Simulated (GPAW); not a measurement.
System: B, space group R-3m (No. 166), 12 atoms in the primitive cell.

```cif
data_structure
_symmetry_space_group_name_H-M 'R-3m:H'
_symmetry_Int_Tables_number 166
_cell_length_a 4.9179
_cell_length_b 4.9179
_cell_length_c 12.5805
_cell_angle_alpha 90.000
_cell_angle_beta 90.000
_cell_angle_gamma 120.000
_cell_volume 263.50
loop_
_atom_site_label
_atom_site_type_symbol
_atom_site_symmetry_multiplicity
_atom_site_Wyckoff_symbol
_atom_site_fract_x
_atom_site_fract_y
_atom_site_fract_z
_atom_site_occupancy
B1 B 18 h 0.46981 0.93961 0.30901 1
B2 B 18 h 0.88114 0.76228 0.10867 1
```

GPAW; LDA, the program's PAW data sets (release 1.2.1) made for this functional, no spin polarisation, no spin-orbit coupling, 5×5×5 k mesh, 800 eV cutoff.

What does the calculation give for the electronic structure? The path is Γ–L–B1|B–Z–Γ–X|Q–F–P1–Z|L–P.

The material is gapped. The gap along this path is 1.44 eV and indirect, from the valence-band top at Z to the conduction-band bottom at Γ; the smallest direct gap is 1.78 eV, between Z and Γ. At F the lowest conduction band lies only 0.03 eV higher. The top valence level at Z is a single band, not degenerate (spin aside). The top valence band spans 1.9 eV and the lowest conduction band 1.2 eV. The direct gaps are 3.33 eV at F, 2.50 eV at L and 1.80 eV at Γ.

LDA, GGA and most meta-GGA functionals understate gaps. The cell is at −11 GPa in this functional. In reduced coordinates of the cell that was run, L is (0.5, 0, 0), B1 is (0.5, 0.243, −0.243), B is (0.757, 0.5, 0.243), Z is (0.5, 0.5, 0.5), X is (0.372, 0, −0.372), Q is (0.628, 0.372, 0), F is (0.5, 0.5, 0), P1 is (0.628, 0.628, 0.243) and P is (0.757, 0.372, 0.372).

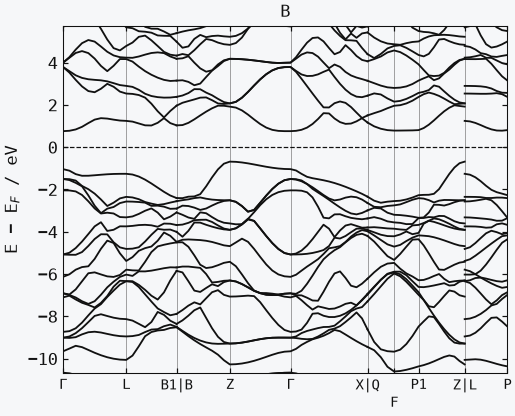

Band structure. Energies are counted from the Fermi level.

Timing: the LDA band structure behind this (12 atoms in its input) took 12 min on one thread of Intel Xeon at 2.5 GHz (Skylake/Cascade Lake). The host was shared, so the time is rough.
